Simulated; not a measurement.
# CdSiAs2: short molecular dynamics

Aim: for CdSiAs2, run short molecular dynamics at set temperatures.

Computed with an electronic-structure code (DFT PBEsol, scalar-relativistic, plane waves, PAW, unless a step's input says otherwise).

### Step 1. The system as given

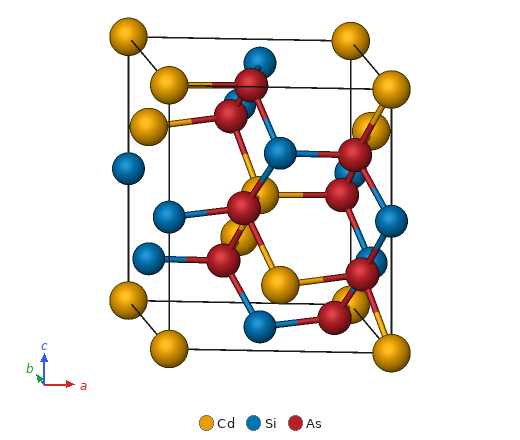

Start, viewed slightly off an axis; cadmium amber, silicon blue, arsenic red. Atoms on the faces are drawn again on the opposite ones.

As a file:

```
CELL_PARAMETERS angstrom
-2.95727 -2.95727 5.49163
-2.95727 -2.95727 -5.49163
5.91455 -5.91455 0.00000
ATOMIC_POSITIONS crystal
Cd 0.50000 0.00000 0.25000
Cd 0.00000 0.50000 0.75000
Cd 0.50000 0.50000 0.50000
Cd 0.00000 0.00000 0.00000
Si 0.50000 0.00000 0.75000
Si 0.00000 0.50000 0.25000
Si 0.00000 0.00000 0.50000
Si 0.50000 0.50000 0.00000
As 0.89536 0.14536 0.27036
As 0.39536 0.64536 0.77036
As 0.89536 0.64536 0.47964
As 0.39536 0.14536 0.97964
As 0.35464 0.10464 0.52036
As 0.85464 0.60464 0.02036
As 0.85464 0.10464 0.72964
As 0.35464 0.60464 0.22964
```

It goes back to an entry of the Materials Project, which need not be the stable form.

No relaxation comes first: the listed cell is the starting point.

### Step 2. The perfect supercell on the trajectory's mesh

input.yaml

```yaml
crystal:
  lattice:
    - [-2.9572733452, -2.9572733452, 5.491628969]
    - [-2.9572733452, -2.9572733452, -5.491628969]
    - [5.9145466904, -5.9145466904, 0.0]
  atoms:
    - { symbol: Cd, position: [0.5, 0.0, 0.25] }
    - { symbol: Cd, position: [0.0, 0.5, 0.75] }
    - { symbol: Cd, position: [0.5, 0.5, 0.5] }
    - { symbol: Cd, position: [0.0, 0.0, 0.0] }
    - { symbol: Si, position: [0.5, 0.0, 0.75] }
    - { symbol: Si, position: [0.0, 0.5, 0.25] }
    - { symbol: Si, position: [0.0, 0.0, 0.5] }
    - { symbol: Si, position: [0.5, 0.5, 0.0] }
    - { symbol: As, position: [0.895359015, 0.145359015, 0.270359015] }
    - { symbol: As, position: [0.395359015, 0.645359015, 0.770359015] }
    - { symbol: As, position: [0.895359015, 0.645359015, 0.479640985] }
    - { symbol: As, position: [0.395359015, 0.145359015, 0.979640985] }
    - { symbol: As, position: [0.354640985, 0.104640985, 0.520359015] }
    - { symbol: As, position: [0.854640985, 0.604640985, 0.020359015] }
    - { symbol: As, position: [0.854640985, 0.104640985, 0.729640985] }
    - { symbol: As, position: [0.354640985, 0.604640985, 0.229640985] }
  symmetry: { detect: false }
basis:
  ecutwfc: 420
kpoints:
  mp_grid: { grid: [2, 2, 2], shift: [0.5, 0.5, 0.5] }
hamiltonian:
  xc: pbesol
scf:
  occupations: { method: gaussian, width: 0.1 }
output:
  forces: true
  stress: true
  eigenvalues: true
```

Command:

```console
> dft run input.yaml --threads 4 --pin off --max-ram 5120MiB --backend cpu --events-out ev --progress --plain --runs-dir out
```

The log of the run (excerpt; [...] marks lines left out):

```text
Warning: RAYON_NUM_THREADS=4 ignored (pool sized by the plan → 4); use --threads N
[...]
Pseudopotentials: kind: paw
Pseudopotential: Cd, paw, valence charge 20, recommended cutoff 420 eV (normal), Cd.paw
Pseudopotential: Si, paw, valence charge 4, recommended cutoff 420 eV (normal), Si.paw
Pseudopotential: As, paw, valence charge 15, recommended cutoff 420 eV (normal), As.paw
Functional definition: PBEsol
[...]
Crystal: 16 atoms, lattice volume = 384.215 Å³
Basis set: ecut = 420 eV, 7517 PW (Γ), exchange–correlation on 96×96×120 points (8 copies of the dense FFT grid, shifted against one another)
Bands: 130, of which v1, the nominal top of the filled ones, is band 108 counted from 1 (107 counted from 0)
Symmetry: 1 space group operations
k-points: 4 of 8 (time reversal used)
[...]
SCF iter   1: F=—  HF=-73728.185935 eV  |F-HF|=—  |Δ(HF+E_count)|=         —  Δρ=3.92e-3  dr2=7.53e-2  ethr=1.77e-3  ⟨swp⟩=6.0  Hψ=1878  notcnv=0  defer=2
[...]
SCF iter   7: F=-73728.168341 eV  HF=-73728.168341 eV  |F-HF|=2.73e-8  |Δ(HF+E_count)|=   1.81e-6  Δρ=4.83e-6  dr2=9.89e-8  ethr=4.63e-11  ⟨swp⟩=8.0  Hψ=2298  notcnv=0
[...]
SCF converged after 7 iterations
Free energy (F): -73728.168341 eV
[...]
E sigma→0 (E₀):  -73728.168341 eV
Fermi energy:    8.847107 eV
[...]
--- Forces (eV/Å), atoms counted from 1 ---
  atom   1  Cd    -0.00000084     0.00000112    -0.04814004
  atom   2  Cd     0.00000018    -0.00000038    -0.04814062
  atom   3  Cd     0.00000041    -0.00000033    -0.04814058
  atom   4  Cd     0.00000031    -0.00000078    -0.04814150
  atom   5  Si     0.00000123    -0.00000005    -0.09437925
  atom   6  Si     0.00000041     0.00000019    -0.09437912
  atom   7  Si    -0.00000005     0.00000047    -0.09437823
  atom   8  Si     0.00000003     0.00000093    -0.09437946
[...]
--- Stress (GPa, compression-positive) ---
       -0.956685       0.851628      -0.000001
        0.851628      -0.956685      -0.000001
       -0.000001      -0.000001      -0.990960
  P = ⅓ Tr σ = -0.9681 GPa (-9.681 kbar)
--- Band table (eV) ---
[...]
```

Wall time 6 s (4 threads of Arm Neoverse V2, shared host); peak memory 1.1 GiB.

### Step 3. A trajectory at 2600 K

16 steps of 6 fs with no thermostat (constant energy), velocities drawn for 2600 K, at 1.10 times the reference volume.

Edit input.yaml of step 2 so:

```diff
@@ -2,5 +2,5 @@
   lattice:
-    - [-2.9572733452, -2.9572733452, 5.491628969]
-    - [-2.9572733452, -2.9572733452, -5.491628969]
-    - [5.9145466904, -5.9145466904, 0.0]
+    - [-3.0527344702, -3.0527344702, 5.6688993862]
+    - [-3.0527344702, -3.0527344702, -5.6688993862]
+    - [6.1054689404, -6.1054689404, 0.0]
   atoms:
@@ -22,3 +22,2 @@
     - { symbol: As, position: [0.354640985, 0.604640985, 0.229640985] }
-  symmetry: { detect: false }
 basis:
@@ -30,3 +29,5 @@
 scf:
-  occupations: { method: gaussian, width: 0.1 }
+  occupations: { method: fermi_dirac, width: 0.2241 }
+  lower_state_search: "off"
+  convergence: { dr2_threshold: 1.0e-07 }
 output:
@@ -34,2 +35,8 @@
   stress: true
-  eigenvalues: true
+md:
+  timestep: 6.0
+  n_steps: 16
+  ensemble: nve
+  temperature: 2600.0
+  initial_velocities: maxwell_boltzmann
+  seed: 55134
```

Command:

```console
> dft run input.yaml --threads 4 --pin off --max-ram 5120MiB --backend cpu --events-out ev --progress --plain --runs-dir out
```

The log of the run (excerpt; [...] marks lines left out):

```text
Warning: md: disabling space-group detection — thermal motion breaks the input geometry's symmetry, so no spatial operation reduces the k-mesh or symmetrises the density; time reversal is kept, so that k and −k are solved as one point where they differ and the mesh holds both, and exact [...]
Warning: output.stress: scf.convergence.dr2_threshold = 1e-7 eV (the SCF's general default) is looser than the 1.6e-9 eV advised for a printed stress (1e-10 eV for each atom of the cell: 16). What an SCF threshold leaves in a stress goes as its square root, and in the free energy as the [...]
Warning: RAYON_NUM_THREADS=4 ignored (pool sized by the plan → 4); use --threads N
band count auto-derived: 138 (N_el = 216.0; filled up to band 108; 130 by the electrons, moments and atoms)
[...]
[... 5 set-up lines as earlier in the session ...]
[...]
Crystal: 16 atoms, lattice volume = 422.636 Å³
Basis set: ecut = 420 eV, 8269 PW (Γ), exchange–correlation on 96×96×120 points (8 copies of the dense FFT grid, shifted against one another)
Bands: 138, of which v1, the nominal top of the filled ones, is band 108 counted from 1 (107 counted from 0)
[... 1 set-up line as earlier in the session ...]
k-points: 4 of 8 (time reversal used)
[...]
SCF iter   1: F=—  HF=-73727.356025 eV  |F-HF|=—  |Δ(HF+E_count)|=         —  Δρ=3.83e-3  dr2=8.52e-2  ethr=1.77e-3  ⟨swp⟩=7.0  Hψ=2134  notcnv=0
[...]
md step     0: t =     0.00 fs  T =  2600.0 K  F+E_penalty+E_count = -73727.33660646 eV  E_kin = 5.041140 eV  conserved = -73722.29546651 eV  P_inst = -4.3155 GPa  (8 SCF iters)
[...]
md step     3: t =    18.00 fs  T =  1843.3 K  F+E_penalty+E_count = -73725.83193084 eV  E_kin = 3.573896 eV  conserved = -73722.25803527 eV  P_inst = -3.6879 GPa  (8 SCF iters)
[...]
md step     4: t =    24.00 fs  T =  1521.6 K  F+E_penalty+E_count = -73725.20260569 eV  E_kin = 2.950292 eV  conserved = -73722.25231374 eV  P_inst = -3.4659 GPa  (7 SCF iters)
[...]
SCF iter   3: F=—  HF=-73724.734432 eV  |F-HF|=—  |Δ(HF+E_count)|=   8.06e-5  Δρ=6.17e-5  dr2=3.74e-5  ethr=1.28e-7  ⟨swp⟩=2.0  Hψ=968  notcnv=0
```

### Step 4. The log goes on: dynamics (nve) at 2600 K, volume x 1.1

Output, continued (excerpt; [...] marks lines left out):

```text
SCF iter   4: F=—  HF=-73724.734515 eV  |F-HF|=—  |Δ(HF+E_count)|=   8.32e-5  Δρ=1.52e-5  dr2=1.47e-6  ethr=1.73e-8  ⟨swp⟩=2.0  Hψ=728  notcnv=0
[...]
md step     5: t =    30.00 fs  T =  1279.7 K  F+E_penalty+E_count = -73724.73451438 eV  E_kin = 2.481149 eV  conserved = -73722.25336518 eV  P_inst = -3.3365 GPa  (5 SCF iters)
[...]
md step     8: t =    48.00 fs  T =   926.2 K  F+E_penalty+E_count = -73724.05421868 eV  E_kin = 1.795782 eV  conserved = -73722.25843673 eV  P_inst = -3.2227 GPa  (5 SCF iters)
[...]
md step    11: t =    66.00 fs  T =   876.9 K  F+E_penalty+E_count = -73723.95935396 eV  E_kin = 1.700229 eV  conserved = -73722.25912493 eV  P_inst = -3.3550 GPa  (4 SCF iters)
[...]
md step    14: t =    84.00 fs  T =  1052.5 K  F+E_penalty+E_count = -73724.30258845 eV  E_kin = 2.040692 eV  conserved = -73722.26189664 eV  P_inst = -3.8823 GPa  (5 SCF iters)
[...]
E sigma→0 (E₀):  -73724.410841 eV
Entropy (-TS):   -0.409684 eV (-25.605 meV/atom)
Fermi energy:    7.468805 eV
[...]
--- Forces (eV/Å), atoms counted from 1 ---
  atom   1  Cd     0.01688488    -0.09867826    -0.47791677
  atom   2  Cd    -0.39509902    -0.13411067    -0.54665084
  atom   3  Cd    -0.41585868    -0.10738834     0.42094564
  atom   4  Cd    -0.64557633     0.78871417     0.36851994
  atom   5  Si    -0.43646616    -0.01564391     0.24672065
  atom   6  Si    -0.12666893    -1.27665784    -0.71074553
  atom   7  Si    -0.03846432     1.02344317    -0.33185113
  atom   8  Si     1.29512275    -0.71015878     1.32551789
[...]
--- Stress (GPa, compression-positive) ---
       -4.808250      -0.094111       0.583233
       -0.094112      -4.371732       0.649730
        0.583234       0.649730      -5.443490
  P = ⅓ Tr σ = -4.8745 GPa (-48.745 kbar)
--- MD trajectory: 16 steps, t = 0.0 → 96.0 fs ---
  final state: T = 1212.7 K   F+E_penalty+E_count = -73724.61568344 eV   E_kin = 2.351285 eV
  conserved energy: peak-to-peak 4.315e-2 eV (2.697e-3 eV/atom) over 96.0 fs
```

Run time: 1.8 min. Hardware: 4 threads of Arm Neoverse V2, shared host; peak memory 1.4 GiB.

### Step 5. Along the run

Step by step (energy changes from step 0; pressure with its kinetic part):

| time (fs) | T (K) | potential (meV/atom) | conserved (meV/atom) | pressure (GPa) |
| --- | --- | --- | --- | --- |
| 0.0 | 2600 | 0.0 | 0.00 | -4.3 |
| 6.0 | 2487 | 14.2 | 0.54 | -4.2 |
| 12.0 | 2198 | 50.2 | 1.49 | -4.0 |
| 18.0 | 1843 | 94.0 | 2.34 | -3.7 |
| 24.0 | 1522 | 133.4 | 2.70 | -3.5 |
| 30.0 | 1280 | 162.6 | 2.63 | -3.3 |
| 36.0 | 1113 | 182.6 | 2.46 | -3.3 |
| 42.0 | 1001 | 196.1 | 2.36 | -3.2 |
| 48.0 | 926 | 205.1 | 2.31 | -3.2 |
| 54.0 | 882 | 210.5 | 2.30 | -3.2 |
| 60.0 | 866 | 212.4 | 2.29 | -3.3 |
| 66.0 | 877 | 211.1 | 2.27 | -3.4 |
| 72.0 | 914 | 206.5 | 2.24 | -3.5 |
| 78.0 | 976 | 199.0 | 2.18 | -3.7 |
| 84.0 | 1052 | 189.6 | 2.10 | -3.9 |
| 90.0 | 1135 | 179.5 | 2.02 | -4.1 |
| 96.0 | 1213 | 170.1 | 1.94 | -4.2 |

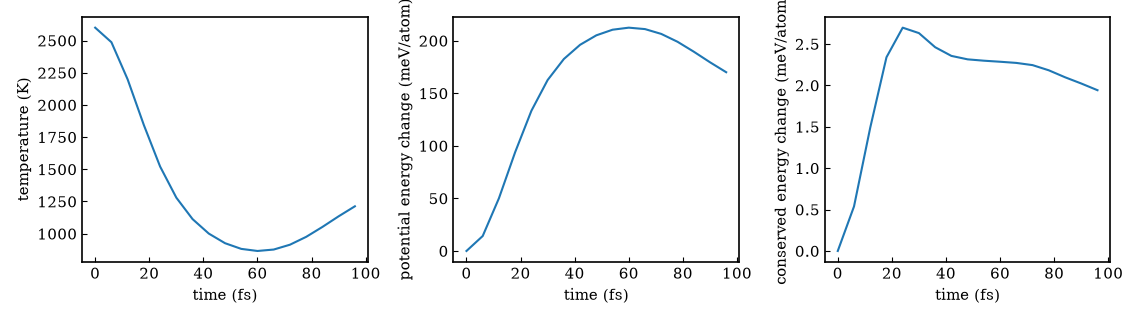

Traces against time.

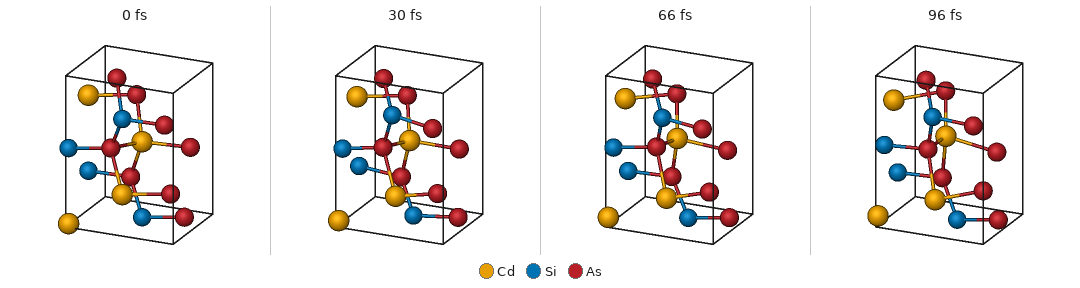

Four frames. Bonds are those of the first frame, kept until they stretch by 40 %. Each atom of the cell is drawn once.

Frames as positions (Å) and forces (eV/Å):

```xyz
16
Lattice="-3.053 -3.053 5.669 -3.053 -3.053 -5.669 6.105 -6.105 0.000" Properties=species:S:1:pos:R:3:forces:R:3 pbc="T T T" time_fs=66.0 T_K=877
Cd   -0.240   -3.055    3.058    0.822    0.848   -0.934
Cd    3.097   -5.847   -2.736   -0.006    0.002   -0.214
Cd    0.193   -6.072   -0.360    0.139   -0.586    0.571
Cd    0.347   -0.230    0.191   -0.639    0.567   -0.117
Si    3.030   -6.167    2.671    0.748   -0.688    0.161
Si    0.062   -3.030   -2.692    0.321   -0.547   -0.284
Si    2.918   -3.252    0.151    0.502   -0.416    0.788
Si   -3.351   -3.263    0.009    0.940    0.755   -0.134
As   -1.277   -4.843    4.529   -1.436   -0.564   -1.546
As    1.456   -7.934   -1.634    0.843   -0.363    0.152
As   -2.011   -7.435    0.871    0.247    0.195    2.009
As    4.249   -7.468    0.874   -1.281   -0.998    1.818
As    1.616   -4.838    1.535   -0.735    1.574   -0.698
As   -4.462   -4.738    1.676    0.058    1.317    0.088
As    1.538   -7.130    4.404    0.496   -1.629   -0.546
As   -1.478   -4.378   -1.198   -1.019    0.533   -1.114
16
Lattice="-3.053 -3.053 5.669 -3.053 -3.053 -5.669 6.105 -6.105 0.000" Properties=species:S:1:pos:R:3:forces:R:3 pbc="T T T" time_fs=96.0 T_K=1213
Cd   -0.241   -2.940    3.042    0.017   -0.099   -0.478
Cd    3.112   -5.726   -2.714   -0.395   -0.134   -0.547
Cd    0.296   -6.119   -0.467   -0.416   -0.107    0.421
Cd    0.441   -0.278    0.224   -0.646    0.789    0.369
Si    3.037   -6.209    2.642   -0.436   -0.016    0.247
Si    0.047   -2.950   -2.636   -0.127   -1.277   -0.711
Si    3.043   -3.383    0.286   -0.038    1.023   -0.332
Si   -3.430   -3.155   -0.116    1.295   -0.710    1.326
As   -1.418   -5.043    4.480    0.525    0.070   -0.441
As    1.600   -8.014   -1.699   -0.369    0.453   -0.912
As   -2.024   -7.328    0.931    0.089   -0.499    1.630
As    4.066   -7.548    0.939    0.359   -0.228    1.074
As    1.470   -4.800    1.551    0.504    0.687   -0.153
As   -4.419   -4.597    1.862   -0.655    0.672   -1.412
As    1.611   -7.301    4.391    0.495   -0.777    0.287
As   -1.585   -4.350   -1.309   -0.202    0.153   -0.368
```

Pair distribution functions g(r) over the second half, up to half the cell's height:

| r (Å) | As-Si | As-Cd | As-As |
| --- | --- | --- | --- |
| 2.15 | 0.0 | 0.0 | 0.0 |
| 2.25 | 3.5 | 0.0 | 0.0 |
| 2.35 | 6.5 | 0.0 | 0.0 |
| 2.45 | 8.8 | 1.9 | 0.0 |
| 2.55 | 6.6 | 4.8 | 0.0 |
| 2.65 | 1.5 | 3.8 | 0.0 |
| 2.75 | 1.1 | 2.5 | 0.0 |
| 2.85 | 0.0 | 3.5 | 0.0 |
| 2.95 | 0.0 | 2.3 | 0.0 |
| 3.05 | 0.0 | 0.0 | 0.0 |
| 3.15 | 0.0 | 0.9 | 0.7 |
| 3.25 | 0.0 | 2.1 | 0.2 |
| 3.35 | 0.0 | 0.0 | 0.1 |

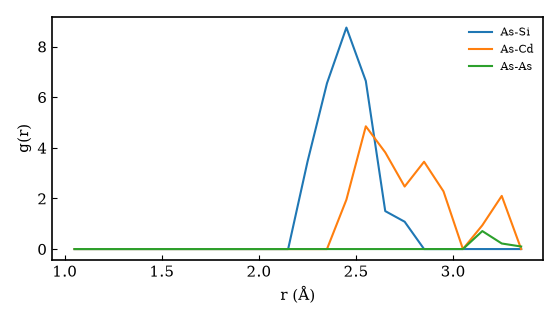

Pair distribution functions, second half of the run.

### Step 6. Results

| quantity | value |
| --- | --- |
| mean temperature, second half (2600 K run) | 982 K, spread 117 K |
| mean pressure, second half (2600 K run) | -3.6 GPa |
| mean potential energy above the perfect cell (2600 K run) | 250 meV/atom |
| mean square move, first to last frame (2600 K run) | As 0.16, Cd 0.24, Si 0.10 Å² |
| largest change of the conserved energy (2600 K run) | 2.70 meV/atom |

What this shows: Over the second half of the 2600 K run the temperature averages 982 K, with a standard deviation of 117 K; without a thermostat part of the starting kinetic energy has gone into potential energy. The conserved energy moves by 2.70 meV/atom, 0.8 % of the kinetic energy at the starting temperature, which is small. Among the stored frames no atom gets farther than 0.6 Å from its first place (drift of the whole removed), against a shortest distance of 2.44 Å, so within this short run the atoms stay near their sites. The time step is on the long side for these atoms. The trajectories are far too short for converged averages.
